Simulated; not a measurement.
# SiO₂: a line through an energy map

How does the energy of SiO₂ (P3_121, No. 152; 9 atoms in the cell) vary with amplitude of mode 4 (113 cm⁻¹), at amplitude of mode 17 (661 cm⁻¹) = 0.000 Å?

Method: DFT PBE, scalar-relativistic, plane waves, PAW.

18 further runs of the same task are left out: 18 set aside as unsound or not needed. Runs told in other sessions of the task aren't counted.

**Experimental background.**

**Q: Which phase do the measurements concern?**

A: They concern α-quartz, the trigonal form of SiO₂ that is stable at ordinary pressure from low temperature up to roughly 570 °C. Its space group is P3₁21, or P3₂21 for crystals of the opposite hand. The two forms have the same phonon frequencies.

**Q: What are the infrared-active phonon frequencies?**

A: They were obtained at 1.5 K by fitting the infrared reflectivity of a polished y-cut single crystal, with the transverse (TO) and longitudinal (LO) frequencies as free parameters [1]. For the A2 modes, polarised along the c axis, the TO/LO pairs are 360.7/384.8, 497.9/553.6, 773.7/789.9 and 1073.0/1238.7 cm⁻¹ [1]. For the E modes numbered 3 to 8, polarised perpendicular to c, they are 391.5/403.0, 454.0/510.5, 695.9/698.4, 797.2/810.0, 1063.7/1230.7 and 1157.2/1154.9 cm⁻¹ [1].

The last E pair has its LO frequency below its TO frequency because it lies inside the wide TO–LO interval of the pair before it. A calculation that lists LO modes by rising frequency will place 1154.9 before 1230.7 cm⁻¹, so TO and LO modes should not be paired by rank there. Calculated LO frequencies need the long-range electric field, with the wavevector along c for A2 and perpendicular to c for E.

**Q: Where are the main features of the ultraviolet spectrum?**

A: At 10 K, the reflectivity of a polished z-cut crystal, taken at 17.5° incidence, peaks at about 10.4, 11.4, 14.1 and 17.3 eV [2]. At this small angle the light's electric field lies mostly perpendicular to c. Kramers–Kronig analysis of the reflectivity puts the first peak of the absorption spectrum at about 10.5 eV [2]. The reflectivity and absorption peaks are different quantities and need not coincide, so a calculated spectrum is best compared with the matching one.

The first peak is generally assigned to an exciton, and its energy is not a band gap. A calculation that omits the attraction between electron and hole is therefore no fair match for it, even if its gap is accurate.

**Q: How large is the piezoelectric response?**

A: A direct quasi-static measurement with a Berlincourt meter, on an X-cut single crystal at room temperature, gave d₁₁ = 2.5 ± 0.1 pm/V [3]. The same paper quotes 2.31 pm/V from earlier work on single crystals and considers its own result to be in line with it [3]. The difference is 0.19 pm/V, nearly twice the stated uncertainty. For the shear coefficient d₁₄, the value quoted from the earlier work is 0.727 pm/V [3].

**Q: What are the refractive indices?**

A: Quartz-type microcrystals, found in the solid residue of an evaporated aqueous silicon colloid, have an ordinary index of 1.544 and an extraordinary index of 1.553 [4]. The birefringence is thus +0.009. Both indices agree with the usual visible-light values for quartz, 1.54 and 1.55.

Sources

[1] "Low-temperature infrared dielectric function of hyperbolic $\alpha$-quartz" (2019, arXiv:1902.03072)
[2] "Temperature dependence of reflectivity of amorphous silicon dioxide: Evidence of delocalized excitons weakly scattered by phonons" (2010, arXiv:1009.3873)
[3] "Piezoelectricity in Nominally Centrosymmetric Phases" (2021, arXiv:2109.12074)
[4] "Energy Electronegativity and Chemical Bonding" (2022, doi:10.3390/molecules27238215)

The runs below aren't set against these values.

**1. The structure to begin with**

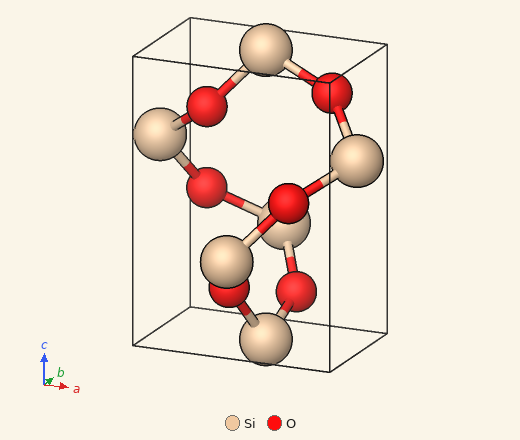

The starting structure, seen slightly off an axis (silicon light orange, oxygen red). Atoms on the faces are drawn again on the opposite ones.

As a file:

```xyz
9
Lattice="5.0216 0.0000 0.0000 -2.5108 4.3488 0.0000 0.0000 0.0000 5.5097" Properties=species:S:1:pos:R:3 pbc="T T T"
Si    2.3933    0.0000    1.8366
Si   -1.1967    2.0727    3.6731
Si    1.3141    2.2761    0.0000
O     1.4396    1.1120    1.1316
O     3.3388    0.6907    2.9682
O     2.7540    2.5461    4.8047
O     0.2432    1.8027    4.3781
O    -1.0712    3.2368    2.5415
O     0.8280    3.6581    0.7050
```

It is the result of an earlier relaxation at this level (volume 13.37 Å³/atom; gap on the mesh: 5.68 eV).

**2. What is varied**

The energy is mapped over two normal modes frozen in (zone-centre modes of the cell shown).

- amplitude of mode 4 (113 cm⁻¹), largest displacement: 7 values from −0.295 to 0.295 Å
- amplitude of mode 17 (661 cm⁻¹), largest displacement: 7 values from −0.076 to 0.076 Å

Nothing else is relaxed (the cell and all other modes fixed). Energies count from the relaxed high-symmetry cell. Points are written as (first, second).

The modes come from a phonon run on the reference cell, made beforehand.

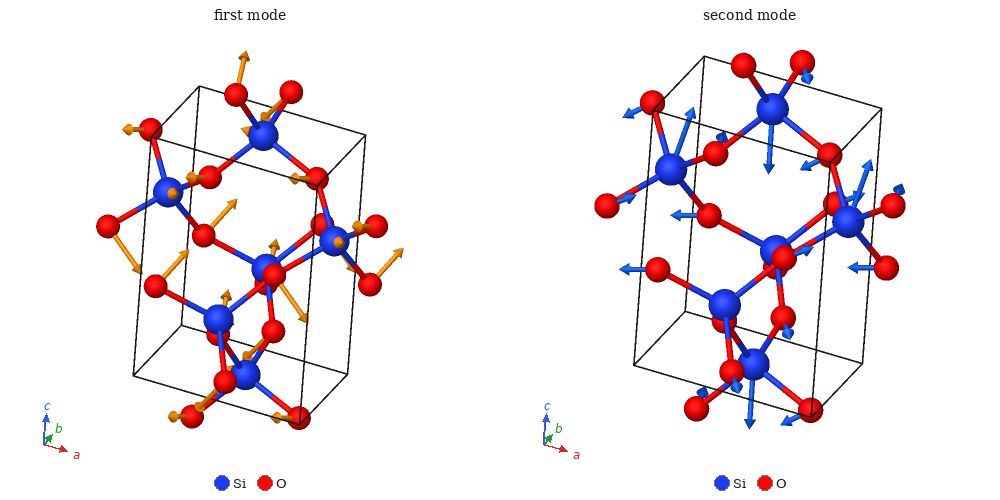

The reference structure; its two panels give the patterns of the first and the second mode as arrows.

The patterns, per unit of each coordinate (Å):

```
atom      x1      y1      z1      x2      y2      z2
 Si1   0.002   0.202  -0.069  -0.130   0.015  -0.059
 Si2   0.168  -0.092   0.034   0.190   0.178   0.965
 Si3  -0.170  -0.090   0.035   0.171  -0.181  -0.907
  O4  -0.250   0.441   0.602  -0.334   0.379   0.000
  O5   0.725   0.112  -0.676   0.318   0.157   0.188
  O6  -0.047  -0.567   0.073  -0.201  -0.297  -0.188
  O7   0.038  -0.573   0.086  -0.150   0.301   0.199
  O8   0.257   0.432   0.595  -0.356  -0.357  -0.023
  O9  -0.723   0.119  -0.681   0.316  -0.206  -0.175
```

**3. The run at (−0.197 Å, 0.000 Å)**

File input.yaml:

```yaml
crystal:
  lattice:
    - [5.0216032327, 0.0, 0.0]
    - [-2.5108016163, 4.3488359672, 0.0]
    - [0.0, 0.0, 5.5097042161]
  atoms:
    - { symbol: Si, position: [0.4719776442, -0.0091411118, 0.3358045825] }
    - { symbol: Si, position: [-0.0045053247, 0.4807902004, 0.665448677] }
    - { symbol: Si, position: [0.5320815802, 0.527445793, -0.0012532595] }
    - { symbol: O, position: [0.4143306309, 0.2357443736, 0.1838855093] }
    - { symbol: O, position: [0.7133627941, 0.1537525515, 0.5628378864] }
    - { symbol: O, position: [0.8558582642, 0.6111380398, 0.8694323159] }
    - { symbol: O, position: [0.2671636847, 0.4404373819, 0.7915615082] }
    - { symbol: O, position: [0.1389786843, 0.7247446814, 0.4400390165] }
    - { symbol: O, position: [0.6110890362, 0.8357718369, 0.1522437637] }
basis:
  ecutwfc: 520.0
kpoints:
  mp_grid: { grid: [6, 6, 4] }
hamiltonian:
  xc: pbe
  pseudopotentials: { kind: paw, paw: { folder: soft_1 } }
scf:
  occupations: { method: gaussian, width: 0.05 }
output:
  forces: true
  stress: true
  eigenvalues: true
```

On the command line:

```bash
$ dft run input.yaml --threads 2 --pin off --max-ram 4096MiB --backend cpu --events-out ev --progress --plain --runs-dir out
```

The log of the run (excerpt; [...] marks lines left out):

```text
Warning: RAYON_NUM_THREADS=2 ignored (pool sized by the plan → 2); use --threads N
[...]
Pseudopotentials: kind: paw
Pseudopotential: Si, paw, valence charge 4, recommended cutoff 420 eV (normal), <dir>
Pseudopotential: O, paw, valence charge 6, recommended cutoff 420 eV (normal), <dir>
Functional definition: PBE
[...]
Crystal: 9 atoms, lattice volume = 120.322 Å³
Basis set: ecut = 520 eV, 3225 PW (Γ), exchange–correlation on 80×80×90 points (8 copies of the dense FFT grid, shifted against one another)
Bands: 33, of which v1, the nominal top of the filled ones, is band 24 counted from 1 (23 counted from 0)
Symmetry: 1 space group operations
Space group: P1 (ITA 1), of the structure as read, at distance tolerance 4.9e-5 Å
k-points: 76 of 144 (time reversal used)
[...]
SCF iter   1: F=—  HF=-5327.017346 eV  |F-HF|=—  |Δ(HF+E_count)|=         —  Δρ=1.27e-1  dr2=1.76e1  ethr=3.10e-3  ⟨swp⟩=6.6  Hψ=12860  notcnv=0  defer=53
[...]
SCF iter   9: F=-5322.215908 eV  HF=-5322.215908 eV  |F-HF|=3.06e-8  |Δ(HF+E_count)|=   6.31e-8  Δρ=9.21e-6  dr2=7.84e-8  ethr=2.08e-10  ⟨swp⟩=12.8  Hψ=15654  notcnv=0
[...]
SCF converged after 9 iterations
Free energy (F): -5322.215908 eV
[...]
E sigma→0 (E₀):  -5322.215908 eV
Fermi energy:    4.805244 eV
[...]
--- Forces (eV/Å), atoms counted from 1 ---
  atom   1  Si     0.08097964     0.04326929    -0.02879455
  atom   2  Si    -0.00669540    -0.08137381    -0.08807923
  atom   3  Si    -0.07859356     0.02743771     0.12846874
  atom   4  O      0.07057501     0.12519013     0.04548854
  atom   5  O      0.06088168     0.11711607    -0.29496951
  atom   6  O     -0.02691086    -0.12433229    -0.05106415
  atom   7  O     -0.00426444    -0.07437728     0.07226097
  atom   8  O      0.16377863     0.04232153     0.20138919
[...]
--- Stress (GPa, compression-positive) ---
       -1.224841      -1.562209      -2.276139
       -1.562208      -2.001690      -0.171457
       -2.276143      -0.171468      -1.891631
  P = ⅓ Tr σ = -1.7061 GPa (-17.061 kbar)
--- Band table (eV; the first three rows and the last of 76) ---
[...]
```

It took 38 s on 2 threads of Arm Neoverse N1, shared host; peak memory 0.56 GiB.

On the map this point reads 0.071 eV.

**4. Point (−0.098 Å, 0.000 Å)**

File input.yaml:

```yaml
crystal:
  lattice:
    - [5.0216032327, 0.0, 0.0]
    - [-2.5108016163, 4.3488359672, 0.0]
    - [0.0, 0.0, 5.5097042161]
  atoms:
    - { symbol: Si, position: [0.4742945621, -0.0045682323, 0.3345683297] }
    - { symbol: Si, position: [-0.0022515171, 0.4786986001, 0.6660579814] }
    - { symbol: Si, position: [0.5277340183, 0.5254173031, -0.0006263112] }
    - { symbol: O, position: [0.4144290902, 0.2457275602, 0.1946408384] }
    - { symbol: O, position: [0.7288389603, 0.1562909897, 0.5507720975] }
    - { symbol: O, position: [0.8485119751, 0.5982987711, 0.8707427757] }
    - { symbol: O, position: [0.2614292291, 0.4274758295, 0.7930889116] }
    - { symbol: O, position: [0.1489078115, 0.7345270107, 0.4506656227] }
    - { symbol: O, position: [0.5982742818, 0.8384738673, 0.1400897541] }
basis:
  ecutwfc: 520.0
kpoints:
  mp_grid: { grid: [6, 6, 4] }
hamiltonian:
  xc: pbe
  pseudopotentials: { kind: paw, paw: { folder: soft_1 } }
scf:
  occupations: { method: gaussian, width: 0.05 }
output:
  forces: true
  stress: true
  eigenvalues: true
  write_density: true
  write_potential: true
  elf: true
  volumetric_format: npy
```

On the command line:

```bash
$ dft run input.yaml --threads 2 --pin off --max-ram 4096MiB --backend cpu --events-out ev --progress --plain --runs-dir out
```

The log of the run (excerpt; [...] marks lines left out):

```text
Warning: RAYON_NUM_THREADS=2 ignored (pool sized by the plan → 2); use --threads N
[...]
[... 4 set-up lines as earlier in the session ...]
[...]
Crystal: 9 atoms, lattice volume = 120.322 Å³
Basis set: ecut = 520 eV, 3225 PW (Γ), exchange–correlation on 80×80×90 points (8 copies of the dense FFT grid, shifted against one another)
Bands: 33, of which v1, the nominal top of the filled ones, is band 24 counted from 1 (23 counted from 0)
[... 2 set-up lines as earlier in the session ...]
k-points: 76 of 144 (time reversal used)
[...]
SCF iter   1: F=—  HF=-5327.164437 eV  |F-HF|=—  |Δ(HF+E_count)|=         —  Δρ=1.28e-1  dr2=1.79e1  ethr=3.10e-3  ⟨swp⟩=6.7  Hψ=13070  notcnv=0  defer=63
[...]
SCF iter   9: F=-5322.270728 eV  HF=-5322.270728 eV  |F-HF|=1.17e-8  |Δ(HF+E_count)|=   1.67e-7  Δρ=9.11e-6  dr2=7.41e-8  ethr=2.08e-10  ⟨swp⟩=20.8  Hψ=23870  notcnv=0
[...]
SCF converged after 9 iterations
Free energy (F): -5322.270728 eV
[...]
E sigma→0 (E₀):  -5322.270728 eV
Fermi energy:    4.815352 eV
[...]
--- Forces (eV/Å), atoms counted from 1 ---
  atom   1  Si     0.01843585     0.02473868    -0.01024778
  atom   2  Si     0.01108023    -0.02944073    -0.02214124
  atom   3  Si    -0.03084667     0.00422689     0.03393089
  atom   4  O      0.00995734     0.04407256     0.02982151
  atom   5  O      0.03745184     0.03431904    -0.09613613
  atom   6  O     -0.00924028    -0.04930431    -0.00976735
  atom   7  O     -0.00170259    -0.03903591     0.02171909
  atom   8  O      0.04941743     0.02646405     0.06907092
[...]
--- Stress (GPa, compression-positive) ---
       -0.316400      -0.789031      -1.156799
       -0.789032      -0.512242      -0.048926
       -1.156801      -0.048951      -0.479215
  P = ⅓ Tr σ = -0.4360 GPa (-4.360 kbar)
--- Band table (eV; the first three rows and the last of 76) ---
[...]
```

It took 48 s on 2 threads of Arm Neoverse N1, shared host; peak memory 0.56 GiB.

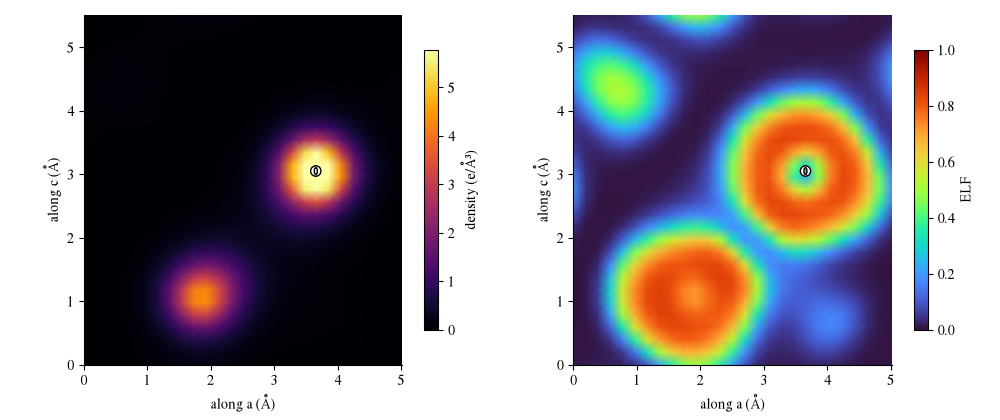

Density (left) and ELF (right) in a lattice plane of the grid's cell (edges 5.02 and 5.51 Å, at 0.156 of the third edge), which holds O. Only atoms in the plane are labelled; the density scale stops at 5.77 e/Å³. Both are smooth fields of the valence electrons: close to the nuclei they are not physical.

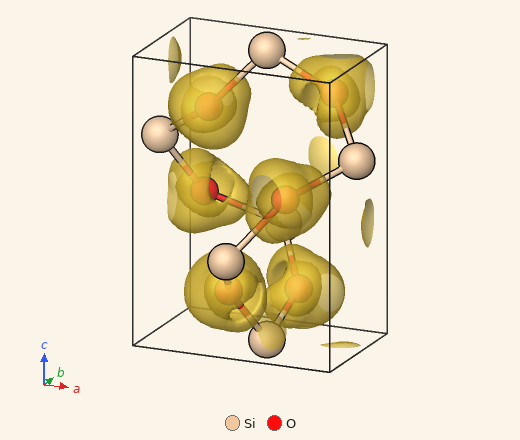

Surface of ELF = 0.80, drawn in one cell.

Maxima of ELF outside the ion cores: 0.86 beside O, off the lines to its neighbours, 0.6 Å from O; 0.86 in the shell around O, 0.6 Å from O; 0.85 on the O–Si line, 0.7 Å from O.

Energy on the map's scale: 0.016 eV.

[end of part 1 of 2]
